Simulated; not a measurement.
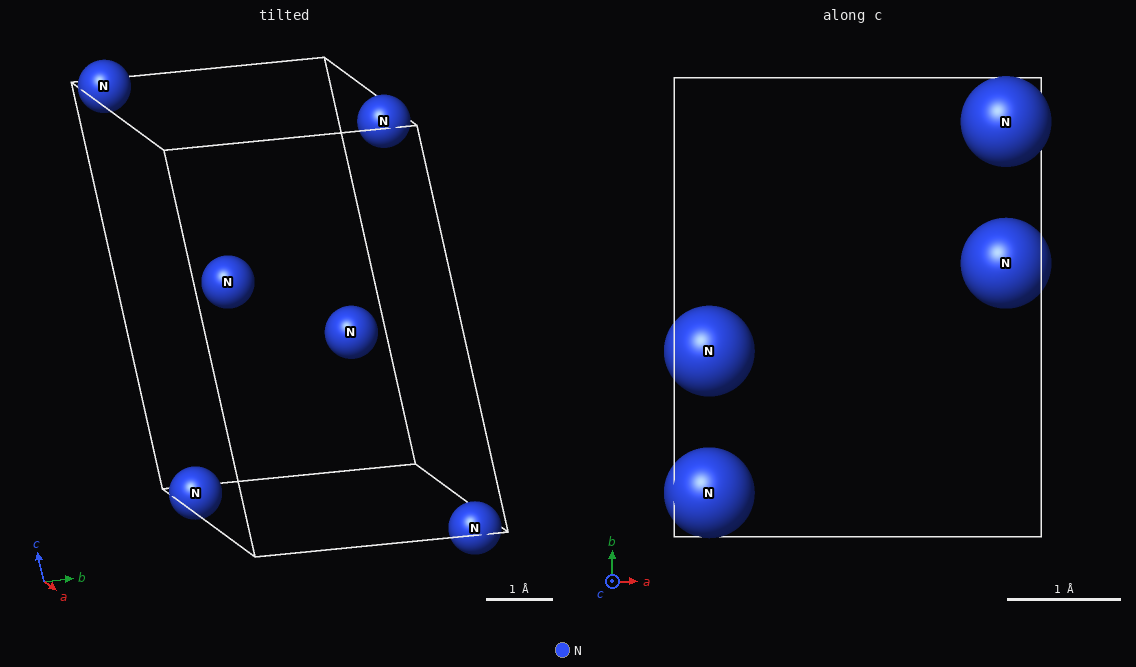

We look at a ball-and-stick model of the crystal slightly off an axis and along the c axis. The wireframe shows the conventional unit cell.

Cell constants: a = 4.08 Å, b = 4.08 Å, c = 6.69 Å, α = 90.00°, β = 126.93°, γ = 90.00°.

How many atoms make up the cell?

Answer. 4 (nitrogen), counting shared atoms by their share.

Give the space group.

Answer. P2_1/c (No. 14), with N on 4e.

What kind of network do the bonds form?

Answer. The bonds build separate N2 groups.

Origin of the cell: a structure listed in the Materials Project. The cell was then strained or its atoms displaced on purpose. A calculation with the program used it as input.

At this level of theory the cell isn't at rest (force components up to 1.2 eV/Å), so its distances can differ from those at equilibrium, the more so the softer the solid.

The LDA single point behind this (4 atoms in its input) took 5.2 s of wall time on one thread (processor not recorded). The program was a development build.
